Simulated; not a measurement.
H₄BrN: geometry relaxation (part 2 of 2)

H₄BrN (P4/nmm, 12 atoms in the cell); DFT, PBE, plane-wave PAW, default files, scalar-relativistic, frozen cores, no spin polarisation; cutoff 420 eV, 5×5×7 k-mesh, Fermi–Dirac smearing of 0.02 eV. The structure derives from an entry of the Crystallography Open Database. It belongs to a series of runs on one base structure; here: ions relaxed at fixed cell.

### Output, continued
```
--- PAW observables at the nuclei: V_zz in 10²¹ V/m², potentials from the cell's mean, atoms counted from 1 ---
  atom   1  H  V_zz =    +2.666752   η = 0.0031   by run symmetry: allowed   C_q = +0.1843 MHz
            electrostatic potential = -33.934226 V   contact ρ = none
  atom   2  H  V_zz =    +2.666752   η = 0.0031   by run symmetry: allowed   C_q = +0.1843 MHz
            electrostatic potential = -33.934226 V   contact ρ = none
  atom   3  H  V_zz =    +2.666752   η = 0.0031   by run symmetry: allowed   C_q = +0.1843 MHz
            electrostatic potential = -33.934226 V   contact ρ = none
  atom   4  H  V_zz =    +2.666752   η = 0.0031   by run symmetry: allowed   C_q = +0.1843 MHz
            electrostatic potential = -33.934226 V   contact ρ = none
  atom   5  H  V_zz =    +2.666752   η = 0.0031   by run symmetry: allowed   C_q = +0.1843 MHz
            electrostatic potential = -33.934226 V   contact ρ = none
  atom   6  H  V_zz =    +2.666752   η = 0.0031   by run symmetry: allowed   C_q = +0.1843 MHz
            electrostatic potential = -33.934226 V   contact ρ = none
  atom   7  H  V_zz =    +2.666752   η = 0.0031   by run symmetry: allowed   C_q = +0.1843 MHz
            electrostatic potential = -33.934226 V   contact ρ = none
  atom   8  H  V_zz =    +2.666752   η = 0.0031   by run symmetry: allowed   C_q = +0.1843 MHz
            electrostatic potential = -33.934226 V   contact ρ = none
  atom   9  Br V_zz =    -3.666087   η = 0.0000   by run symmetry: allowed   C_q = -22.8617 MHz
            electrostatic potential = -4903.560962 V   contact ρ = none
  atom  10  Br V_zz =    -3.666087   η = 0.0000   by run symmetry: allowed   C_q = -22.8617 MHz
            electrostatic potential = -4903.560962 V   contact ρ = none
  atom  11  N  V_zz =    -0.067420   η = 0.0000   by run symmetry: allowed   C_q = -0.0333 MHz
            electrostatic potential = -505.986605 V   contact ρ = none
  atom  12  N  V_zz =    -0.067420   η = 0.0000   by run symmetry: allowed   C_q = -0.0333 MHz
            electrostatic potential = -505.986605 V   contact ρ = none
--- Band table (eV; the first three rows and the last of 24) ---
  k-point 0: bands = ["-17.6288", "-17.5172", "-12.1426", "-12.0731", "-7.2969", "-7.2969", "-7.0031", "-7.0031", "-6.7868", "-6.7163", "-0.4814", "-0.4814", "0.2158", "0.2158", "0.3466", "0.3806", "4.6515", "6.0150", "7.3878", "7.5513", "7.9167", "8.9403", "8.9403", "9.5895", "10.3180", "10.3180", "10.9964", "10.9964"]
  k-point 1: bands = ["-17.6187", "-17.5110", "-12.1650", "-12.0342", "-7.2759", "-7.2759", "-6.9942", "-6.9942", "-6.8084", "-6.7686", "-0.5367", "-0.5367", "-0.0021", "0.1352", "0.2139", "0.2139", "5.0646", "6.2924", "7.7242", "7.9364", "8.3105", "8.8358", "8.8358", "9.6364", "10.2664", "10.2664", "10.8567", "10.8567"]
  k-point 2: bands = ["-17.5956", "-17.4968", "-12.1915", "-11.9709", "-7.2277", "-7.2277", "-6.9745", "-6.9745", "-6.8823", "-6.8527", "-0.6584", "-0.6584", "-0.6080", "-0.3753", "0.2046", "0.2046", "5.9953", "7.0392", "8.2415", "8.6611", "8.6611", "8.8427", "9.2031", "9.7128", "10.2298", "10.2298", "10.5629", "10.5629"]
  k-point 23: bands = ["-17.5297", "-17.5209", "-12.1031", "-12.0764", "-7.1961", "-7.1402", "-7.1376", "-7.0863", "-6.8826", "-6.8544", "-0.5604", "-0.5480", "-0.4408", "-0.4169", "0.0847", "0.1431", "6.5843", "6.7127", "7.0999", "7.4431", "8.3296", "8.4630", "8.4646", "8.6566", "10.4106", "10.5307", "10.6304", "10.8234"]
--- Relaxed structure (4 steps of the walk, 4 accepted, 0 SCFs on fresh bases) ---
  F+E_penalty+E_count = -6467.83130218 eV   max|allowed force component| = 1.840e-2 eV/Å
  atoms:
    - { symbol: H, position: [-6.20323934366269e-21, 0.1471923328079225, 0.14395085079245395] }
    - { symbol: H, position: [0.35280766719207746, 0.5, 0.14395085079245395] }
    - { symbol: H, position: [-6.203239343663086e-21, 0.8528076671920773, 0.14395085079245395] }
    - { symbol: H, position: [0.6471923328079225, 0.5, 0.14395085079245395] }
    - { symbol: H, position: [0.5, 0.35280766719207746, 0.8560491492075458] }
    - { symbol: H, position: [0.8528076671920773, -6.203239343663351e-21, 0.8560491492075458] }
    - { symbol: H, position: [0.5, 0.6471923328079225, 0.8560491492075458] }
    - { symbol: H, position: [0.1471923328079225, -6.2032393436635496e-21, 0.8560491492075458] }
    - { symbol: Br, position: [-6.2032393436632186e-21, 0.5, 0.4250843449659017] }
    - { symbol: Br, position: [0.5, -6.2032393436634834e-21, 0.5749156550340981] }
    - { symbol: N, position: [-6.2032393436635496e-21, -6.2032393436634834e-21, 0.0] }
    - { symbol: N, position: [0.5, 0.5, 0.0] }
--- Löwdin populations: 12 sites ---
  site symbol       q [e]
     0      H      0.6820
     1      H      0.6820
     2      H      0.6820
     3      H      0.6820
     4      H      0.6820
     5      H      0.6820
     6      H      0.6820
     7      H      0.6820
     8     Br      7.6069
     9     Br      7.6069
    10      N      5.4997
    11      N      5.4997
  spilling = 0.010337 (of n_electrons = 32.000000)
```

### File populations.tsv
```
# site	symbol	l	j	q
# orbitals = lowdin
# n_electrons = 32.000000
# spilling = 0.010337
0	H	0_1S	-	0.681995
1	H	0_1S	-	0.681995
2	H	0_1S	-	0.681995
3	H	0_1S	-	0.681995
4	H	0_1S	-	0.681995
5	H	0_1S	-	0.681995
6	H	0_1S	-	0.681995
7	H	0_1S	-	0.681995
8	Br	0_4S	-	1.950504
8	Br	1_4P	-	5.656441
9	Br	0_4S	-	1.950504
9	Br	1_4P	-	5.656441
10	N	0_2S	-	1.294072
10	N	1_2P	-	4.205620
11	N	0_2S	-	1.294072
11	N	1_2P	-	4.205620
```

### File v_z.tsv
```
# z_ang	v_es[eV]	v_tot[eV]
# format = dft-planar-average/11
# xc	pbe
# density_cutoff_ev	1680
# datasets	H=:simpson_from_first_knot:soft	Br=:simpson_from_first_knot:soft	N=:simpson_from_first_knot:soft
# lattice	5.826000000	0.000000000	0.000000000
# lattice	0.000000000	5.826000000	0.000000000
# lattice	0.000000000	0.000000000	4.136000000
# sites	12
# site	1	-0.000000000	0.857542531	0.595380719
# site	1	2.055457469	2.913000000	0.595380719
# site	1	-0.000000000	4.968457469	0.595380719
# site	1	3.770542531	2.913000000	0.595380719
# site	1	2.913000000	2.055457469	3.540619281
# site	1	4.968457469	-0.000000000	3.540619281
# site	1	2.913000000	3.770542531	3.540619281
# site	1	0.857542531	-0.000000000	3.540619281
# site	35	-0.000000000	2.913000000	1.758148851
# site	35	2.913000000	-0.000000000	2.377851149
# site	7	-0.000000000	-0.000000000	0.000000000
# site	7	2.913000000	2.913000000	0.000000000
0.000000	-2.109820e-1	-7.913994e0
0.137867	-1.760241e-2	-7.705369e0
0.275733	1.479356e-1	-7.673372e0
0.413600	2.625062e-1	-7.613258e0
0.551467	6.057708e-1	-7.162565e0
0.689333	1.413609e0	-6.306553e0
0.827200	2.406921e0	-5.190757e0
0.965067	3.084587e0	-4.407389e0
1.102933	2.982054e0	-4.462990e0
1.240800	2.365564e0	-5.163456e0
1.378667	1.677366e0	-6.095433e0
1.516533	9.311087e-1	-7.137748e0
1.654400	9.909784e-2	-8.248468e0
1.792267	-7.620314e-1	-9.256313e0
1.930133	-1.398041e0	-1.000315e1
2.068000	-1.639104e0	-1.032213e1
2.205867	-1.398041e0	-1.000315e1
2.343733	-7.620314e-1	-9.256313e0
2.481600	9.909784e-2	-8.248468e0
2.619467	9.311087e-1	-7.137748e0
2.757333	1.677366e0	-6.095433e0
2.895200	2.365564e0	-5.163456e0
3.033067	2.982054e0	-4.462990e0
3.170933	3.084587e0	-4.407389e0
3.308800	2.406921e0	-5.190757e0
3.446667	1.413609e0	-6.306553e0
3.584533	6.057708e-1	-7.162565e0
3.722400	2.625062e-1	-7.613258e0
3.860267	1.479356e-1	-7.673372e0
3.998133	-1.760241e-2	-7.705369e0
```

### Trajectory as extended XYZ (Å, eV, eV/Å), 4 frames, from step=1 to step=4
```
12
Lattice="5.8260 0.0000 0.0000 0.0000 5.8260 0.0000 0.0000 0.0000 4.1360" Properties=species:S:1:pos:R:3:forces:R:3 step=1 energy=-6467.77646
H     0.0000    0.8564    0.6080    0.0000  -0.1994  -0.1974
H     2.0566    2.9130    0.6080    0.1994   0.0000  -0.1974
H     0.0000    4.9696    0.6080    0.0000   0.1994  -0.1974
H     3.7694    2.9130    0.6080   -0.1994   0.0000  -0.1974
H     2.9130    2.0566    3.5280    0.0000   0.1994   0.1974
H     4.9696    0.0000    3.5280    0.1994   0.0000   0.1974
H     2.9130    3.7694    3.5280    0.0000  -0.1994   0.1974
H     0.8564    0.0000    3.5280   -0.1994   0.0000   0.1974
Br    0.0000    2.9130    1.9439    0.0000   0.0000  -0.2408
Br    2.9130    0.0000    2.1921    0.0000   0.0000   0.2408
N     0.0000    0.0000    0.0000    0.0000   0.0000   0.0000
N     2.9130    2.9130    0.0000    0.0000   0.0000   0.0000
12
Lattice="5.8260 0.0000 0.0000 0.0000 5.8260 0.0000 0.0000 0.0000 4.1360" Properties=species:S:1:pos:R:3:forces:R:3 step=2 energy=-6467.82903
H     0.0000    0.8533    0.6014    0.0000   0.0284  -0.0696
H     2.0597    2.9130    0.6014   -0.0284   0.0000  -0.0696
H     0.0000    4.9727    0.6014    0.0000  -0.0284  -0.0696
H     3.7663    2.9130    0.6014    0.0284   0.0000  -0.0696
H     2.9130    2.0597    3.5346    0.0000  -0.0284   0.0696
H     4.9727    0.0000    3.5346   -0.0284   0.0000   0.0696
H     2.9130    3.7663    3.5346    0.0000   0.0284   0.0696
H     0.8533    0.0000    3.5346    0.0284   0.0000   0.0696
Br    0.0000    2.9130    1.7489    0.0000   0.0000   0.0308
Br    2.9130    0.0000    2.3871    0.0000   0.0000  -0.0308
N     0.0000    0.0000    0.0000    0.0000   0.0000   0.0000
N     2.9130    2.9130    0.0000    0.0000   0.0000   0.0000
12
Lattice="5.8260 0.0000 0.0000 0.0000 5.8260 0.0000 0.0000 0.0000 4.1360" Properties=species:S:1:pos:R:3:forces:R:3 step=3 energy=-6467.83107
H     0.0000    0.8553    0.5981    0.0000   0.0078  -0.0273
H     2.0577    2.9130    0.5981   -0.0078   0.0000  -0.0273
H     0.0000    4.9707    0.5981    0.0000  -0.0078  -0.0273
H     3.7683    2.9130    0.5981    0.0078   0.0000  -0.0273
H     2.9130    2.0577    3.5379    0.0000  -0.0078   0.0273
H     4.9707    0.0000    3.5379   -0.0078   0.0000   0.0273
H     2.9130    3.7683    3.5379    0.0000   0.0078   0.0273
H     0.8553    0.0000    3.5379    0.0078   0.0000   0.0273
Br    0.0000    2.9130    1.7664    0.0000   0.0000  -0.0026
Br    2.9130    0.0000    2.3696    0.0000   0.0000   0.0026
N     0.0000    0.0000    0.0000    0.0000   0.0000   0.0000
N     2.9130    2.9130    0.0000    0.0000   0.0000   0.0000
12
Lattice="5.8260 0.0000 0.0000 0.0000 5.8260 0.0000 0.0000 0.0000 4.1360" Properties=species:S:1:pos:R:3:forces:R:3 step=4 energy=-6467.83130
H     0.0000    0.8575    0.5954    0.0000  -0.0184  -0.0044
H     2.0555    2.9130    0.5954    0.0184   0.0000  -0.0044
H     0.0000    4.9685    0.5954    0.0000   0.0184  -0.0044
H     3.7705    2.9130    0.5954   -0.0184   0.0000  -0.0044
H     2.9130    2.0555    3.5406    0.0000   0.0184   0.0044
H     4.9685    0.0000    3.5406    0.0184   0.0000   0.0044
H     2.9130    3.7705    3.5406    0.0000  -0.0184   0.0044
H     0.8575    0.0000    3.5406   -0.0184   0.0000   0.0044
Br    0.0000    2.9130    1.7581    0.0000   0.0000   0.0048
Br    2.9130    0.0000    2.3779    0.0000   0.0000  -0.0048
N     0.0000    0.0000    0.0000    0.0000   0.0000   0.0000
N     2.9130    2.9130    0.0000    0.0000   0.0000   0.0000
```

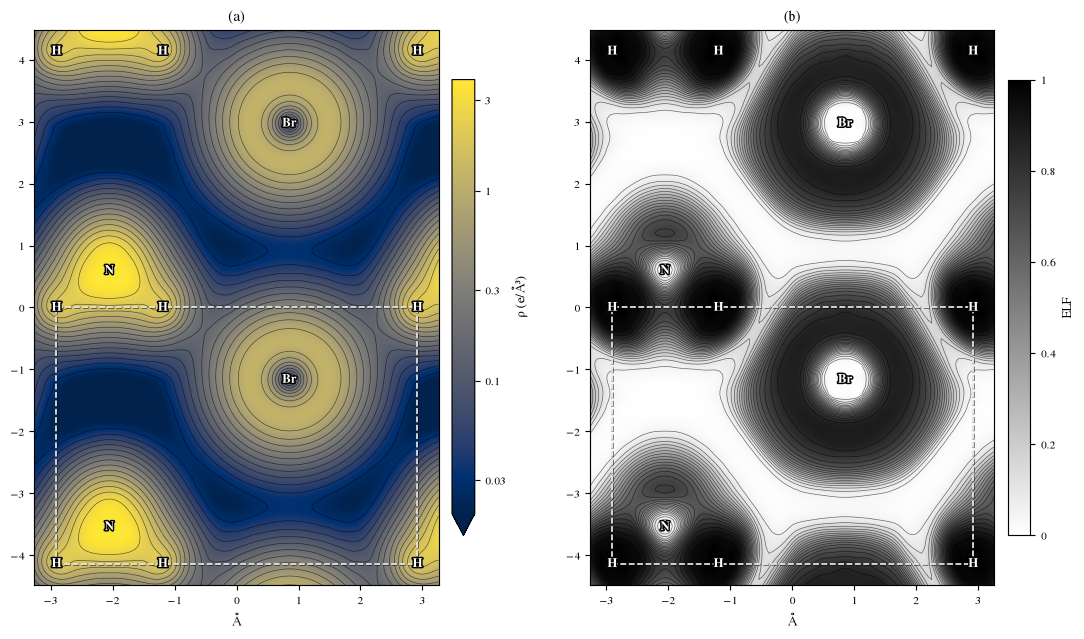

*(a) valence charge density (pseudo); (b) electron localisation function on the (100) plane of the conventional cell.*

The section cuts through H, Br and N sites. N–H (1.04 Å): the density is about 2.9 e/Å³ at the midpoint; the ELF climbs to about 1 towards the hydrogen, as it does in any bond to H; a covalent bond by its length. Away from the nuclei the density in this plane falls to 0.009 e/Å³ at its lowest. Core electrons are frozen (PAW), so the fields are smoothed inside the atomic spheres.

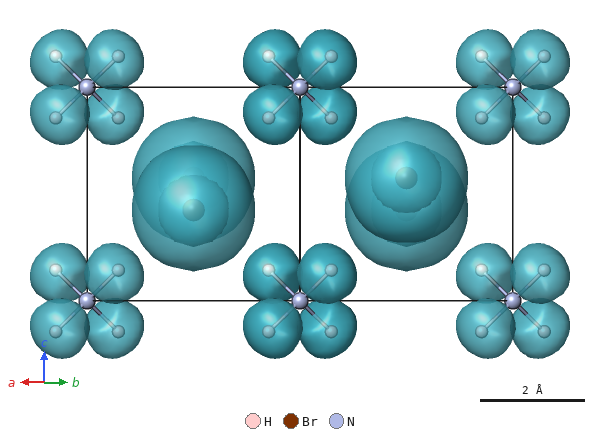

*Isosurface of the ELF at 0.8 (cyan), seen along [110]. Only the valence region is drawn (cores and ρ < 0.01 e/Å³ removed). Sticks mark near contacts. The outline is the cell set on symmetry axes.*

Values along the shortest contacts: N–H (1.04 Å): the ELF climbs to about 1 towards the hydrogen (a covalent bond by its length).

This output came from the following input.

### Input file
```yaml
crystal:
  lattice:
    - [5.826, 0.0, 0.0]
    - [0.0, 5.826, 0.0]
    - [0.0, 0.0, 4.136]
  atoms:
    - { symbol: H, position: [0.0, 0.147, 0.147] }
    - { symbol: H, position: [0.353, 0.5, 0.147] }
    - { symbol: H, position: [0.0, 0.853, 0.147] }
    - { symbol: H, position: [0.647, 0.5, 0.147] }
    - { symbol: H, position: [0.5, 0.353, 0.853] }
    - { symbol: H, position: [0.853, 0.0, 0.853] }
    - { symbol: H, position: [0.5, 0.647, 0.853] }
    - { symbol: H, position: [0.147, 0.0, 0.853] }
    - { symbol: Br, position: [0.0, 0.5, 0.47] }
    - { symbol: Br, position: [0.5, 0.0, 0.53] }
    - { symbol: "N", position: [0.0, 0.0, 0.0] }
    - { symbol: "N", position: [0.5, 0.5, 0.0] }
kpoints:
  mp_grid: { grid: [5, 5, 7] }
scf:
  occupations: { method: fermi_dirac, width: 0.02 }
hamiltonian:
  xc: pbe
  pseudopotentials: { kind: paw, frozen_core: stored }
output:
  forces: true
  stress: true
  populations: true
  efg:
    quadrupole_moments_barn: { H: 0.00285783, Br: 0.2579, "N": 0.02044 }
  write_density: true
  write_potential: true
  elf: true
  volumetric_format: npy
relax:
  f_tol: 0.02
  max_steps: 60
```

Launch command:
```bash
dft run input.yaml --threads 1 --pin off --max-ram 3072MiB --backend cpu --events-out ev --progress --plain --runs-dir out
```

### Summary

| quantity | value |
| --- | --- |
| outcome | converged |
| space group (tolerance 0.01 Å) | P4/nmm (129) |
| electrons treated | 32 |
| free energy | −6467.8313 eV |
| Fermi energy | 2.548 eV |
| gap on the k-point mesh | 4.27 eV |
| pressure | 0.53 GPa |
| final volume | 140.39 Å³ |
| field gradient V_zz (10²¹ V/m²) | H 2.67, H 2.67, H 2.67, H 2.67, H 2.67, H 2.67, H 2.67, H 2.67 (the first 8 of 12 sites) |
| largest force (length of the vector) at the end, held atoms and coordinates included | 0.019 eV/Å |
| final cell | a = 5.826 Å, b = 5.826 Å, c = 4.136 Å, α = 90.00°, β = 90.00°, γ = 90.00° |
| hardware | 1 thread of Intel Xeon (Granite Rapids), 64 GiB of memory available, shared host |
| wall time | 11 s |
| peak memory | 0.47 GiB |

### Notes

Warnings of the run: the SCF threshold is looser than advised for the printed stress.
